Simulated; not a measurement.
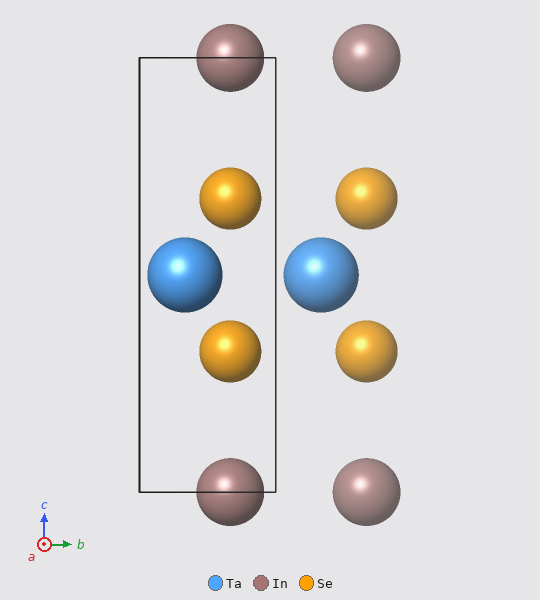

The picture looks along a close-packed row of the hexagonal mesh; c points upwards. Every atom sits on one of the three columns of the mesh; call them A, B, C in the order in which they first turn up. The sequence starts with the first layer at or above the cell's origin.

TaInSe₂. Coordinates: coordinates from a relaxation with DFT PBE, scalar-relativistic, plane waves, PAW.

### Give the sequence of layers in one repeat, with element and column.

In(A) – Se(A) – Ta(B) – Se(A) (four layers in 9.52 Å).

### How are the Se layers alone stacked?

Se layers alone: AA, a sequence in which some neighbouring layers lie directly above each other.

### Which positions between or in the Se layers do the other atoms fill?

Ta: one trigonal-prismatic site; In: one linear site (per hexagonal cell).

The PBE cell relaxation behind this (4 atoms in its input) took 2.7 min of wall time on one thread of Arm Neoverse V2. The host was shared, so the time is rough. The program was a development build.
